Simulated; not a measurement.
## TiSi: 6 runs along one coordinate

System: TiSi (Cm, 2 atoms in the cell).
Method: DFT r2SCAN, scalar-relativistic, plane waves, PAW, no spin polarisation.

The 6 runs differ only in the geometry, by a shift of atoms along one path in a fixed cell. The shift s is measured from run 4: Ti1 moves along the Cartesian direction (−0.66, 0.00, 0.76). The structure derives from a Materials Project entry.

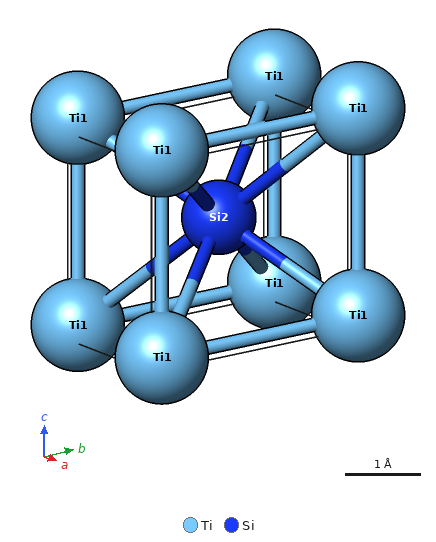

Figure 1. The structure of run 4 (ball-and-stick view of the cell of the calculation, seen slightly off an axis; atoms are numbered from 1 in the order of the input).

## Input of run 4
```yaml
crystal:
  lattice:
    - [3.798949, 0.0, 0.0]
    - [0.0, 1.806697, 2.139481]
    - [0.0, -1.806697, 2.139481]
  atoms:
    - { symbol: Ti, position: [-0.0129352581, 0.0580772546, 0.0580772546] }
    - { symbol: Si, position: [0.5, 0.556664, 0.556664] }
basis:
  ecutwfc: 500
kpoints:
  mp_grid: { grid: [12, 18, 18] }
hamiltonian:
  xc: r2scan
scf:
  occupations: { method: gaussian, width: 0.15 }
output:
  forces: true
  stress: true
  eigenvalues: true
```

Command:
```bash
dft run input.yaml --threads 1 --pin off --max-ram 2560MiB --backend cpu --events-out ev --progress --plain --runs-dir out
```

Lattice vectors (Å) and fractional positions of run 4:
```
   3.798949    0.000000    0.000000
   0.000000    1.806697    2.139481
   0.000000   -1.806697    2.139481
Ti -0.012935  0.058077  0.058077
Si  0.500000  0.556664  0.556664
```

Run 5 differs from it as follows:
```diff
-    - { symbol: Ti, position: [-0.0129352581, 0.0580772546, 0.0580772546] }
+    - { symbol: Ti, position: [-0.0388057744, 0.0845597638, 0.0845597638] }
```

## Results, with one run withheld

```tsv
run	shift s of Ti1 (Å)	free energy per atom, from the lowest run given (meV)	pressure (GPa)	force along the path (eV/Å)
1	−0.3750	105.13	2.48	1.569
2	−0.3000	55.41	0.60	1.097
3	−0.2250	21.98	−0.75	0.696
4	0.0000	0.00	−1.82	−0.272
5	0.1500	?	?	?
6	0.2250	87.17	1.48	−1.345
```

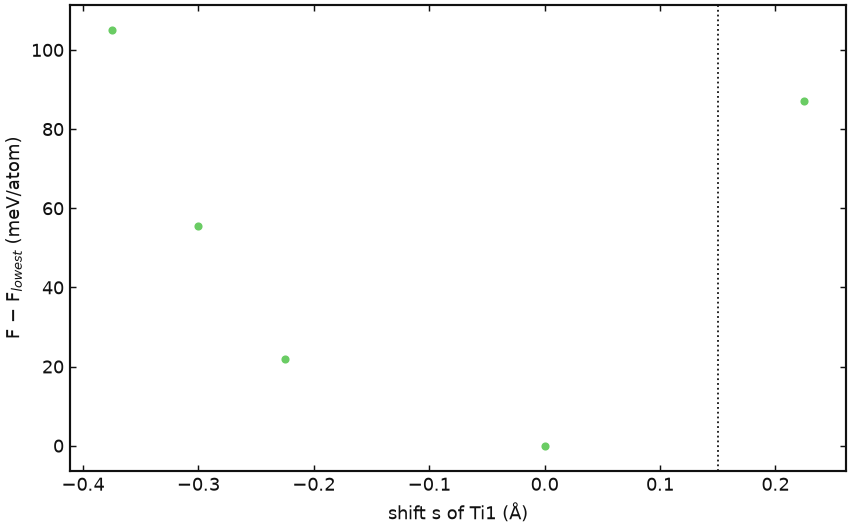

Figure 2. Free energy per atom of the runs given; the dotted line marks run 5.

Estimate the energy of run 5 from the others.

A cubic polynomial in the coordinate, fitted to the 5 runs given, misses them by at most 0.52 meV per atom. With x = s + 0.1350, it reads F = −1.1791 − 144.85 x + 1177 x² − 258.31 x³ (meV per atom). At run 5 it gives 47.16 meV per atom, and the run itself gives 44.52. The slope of the fit gives a force −dF/ds of −0.926 eV/Å along the path (summed over the atoms that move), and the printed forces give −0.940 eV/Å. The fit has its minimum at s = −0.0722 Å.

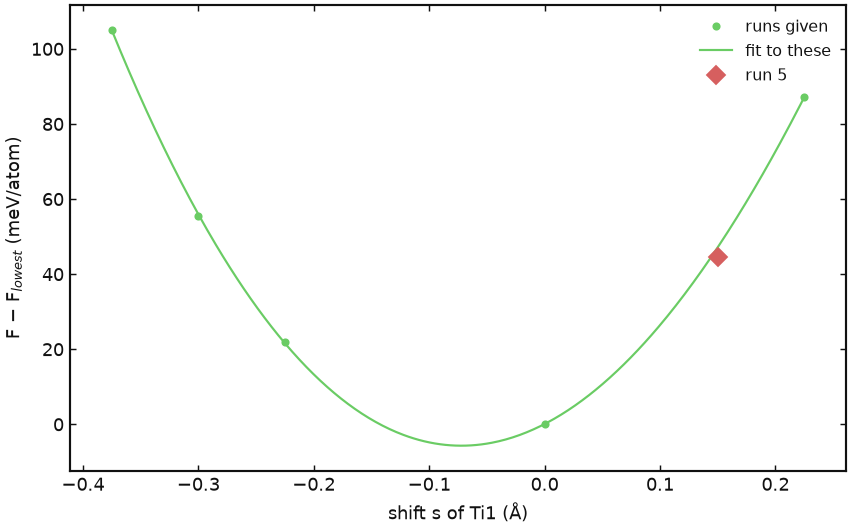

Figure 3. The fit and the withheld run.

## Output, shortened to warnings, some set-up lines, iterations and results (run 5)
```
Basis set: ecut = 500 eV, 741 PW (Γ), exchange–correlation on 120×96×96 points (64 copies of the dense FFT grid, shifted against one another)
Symmetry: 2 space group operations
k-points: 1037 of 3888 (time reversal used)
Initial density: superposition of atomic densities (neutral atoms: chi_scale 0, normalization atom), corrected by the library's trained network
[...]
SCF iter   1: F=—  HF=-3144.370376 eV  |F-HF|=—  |Δ(HF+E_count)|=         —  Δρ=1.36e-2  dr2=5.28e-2  dr2_τ=2.21e-2  ethr=1.77e-3  ⟨swp⟩=5.0  Hψ=70066  notcnv=0
SCF iter   2: F=—  HF=-3144.408570 eV  |F-HF|=—  |Δ(HF+E_count)|=   3.82e-2  Δρ=4.26e-3  dr2=3.51e-3  dr2_τ=7.67e-4  ethr=3.30e-4  ⟨swp⟩=2.9  Hψ=32220  notcnv=0
SCF iter   3: F=—  HF=-3144.409252 eV  |F-HF|=—  |Δ(HF+E_count)|=   6.82e-4  Δρ=1.95e-3  dr2=7.07e-4  dr2_τ=4.66e-5  ethr=2.20e-5  ⟨swp⟩=2.1  Hψ=16902  notcnv=0
SCF iter   4: F=—  HF=-3144.409664 eV  |F-HF|=—  |Δ(HF+E_count)|=   4.12e-4  Δρ=7.09e-4  dr2=2.32e-4  dr2_τ=1.16e-5  ethr=4.42e-6  ⟨swp⟩=2.7  Hψ=19494  notcnv=0
SCF iter   5: F=—  HF=-3144.409638 eV  |F-HF|=—  |Δ(HF+E_count)|=   2.67e-5  Δρ=1.17e-4  dr2=1.40e-6  dr2_τ=2.16e-7  ethr=1.45e-6  ⟨swp⟩=2.2  Hψ=15555  notcnv=0
SCF iter   6: F=—  HF=-3144.409634 eV  |F-HF|=—  |Δ(HF+E_count)|=   3.47e-6  Δρ=1.46e-5  dr2=3.68e-8  dr2_τ=2.85e-9  ethr=6.25e-10  ⟨swp⟩=2.9  Hψ=49917  notcnv=0
SCF iter   7: F=-3144.409634 eV  HF=-3144.409634 eV  |F-HF|=3.47e-10  |Δ(HF+E_count)|=   2.91e-9  Δρ=4.19e-6  dr2=4.23e-9  dr2_τ=1.16e-10  ethr=2.30e-10  ⟨swp⟩=2.0  Hψ=42219  …
SCF 1 converged in 7 iterations: F = -3144.409634 eV  dr2 = 4.23e-9
SCF converged after 7 iterations
Free energy (F): -3144.409634 eV
Harris-Foulkes:  -3144.409634 eV  (|F-HF|=3.47e-10)
Internal energy: -3144.398559 eV  (E = F + TS)
E sigma→0 (E₀):  -3144.404097 eV
Entropy (-TS):   -0.011075 eV (-5.538 meV/atom)
Fermi energy:    13.317137 eV
--- Per-component energies (eV) ---
  E_band       = -144.066441
  E_kinetic    = 317.157014
  E_local      = -961.161824  (includes V_loc(G=0)·N_el)
  E_nonlocal   = 32.365524
  E_hartree    = 412.792178
  E_xc         = -146.424596
  E_vxc        = -185.779957  (∫ρ·V_xc dr)
  E_paw        = -1576.758419  (= ΣΔE_a)
  E_vpaw       = -183.571982  (= ΣTr[D̂ρ^β])
  E_aug_tail   = 0.000095  (compensation charges beyond the density's cutoff)
  E_vtau       = 11.340918  (kinetic-family band-sum trace: ∫τ·v_τ [+ j·A + Jᵃ·Aᵃ] dr)
  E_ewald      = -1222.038642
  E_core_change = -0.329890  (= ΣΔE_core)
  E_smearing   = -0.011075  (= −TS)
  E_closure    = -0.000000  (closes the sum)
  Σ components = -3144.409634   (vs F -3144.409634, Δ=0.00e0)
--- Forces (eV/Å), atoms counted from 1 ---
  atom   1  Ti     1.27454126    -0.00000000    -0.13824470
  atom   2  Si    -1.27449876    -0.00000000     0.13825189
  max |Σ_I F_I| component: 4.25e-5 eV/Å
--- Stress (GPa, compression-positive) ---
        0.942129      -0.000000      -1.371364
       -0.000000       0.389406       0.000000
       -1.371363       0.000000      -1.690180
  P = ⅓ Tr σ = -0.1195 GPa (-1.195 kbar)
```

Run times: 6 timed runs behind this (r2SCAN single point; inputs of 2 atoms) needed 2.5 to 2.8 min of wall time each (median 2.7 min), on one thread of Intel Xeon at 2.5 GHz (Skylake/Cascade Lake). The hosts were shared with other jobs. The program was a development build.
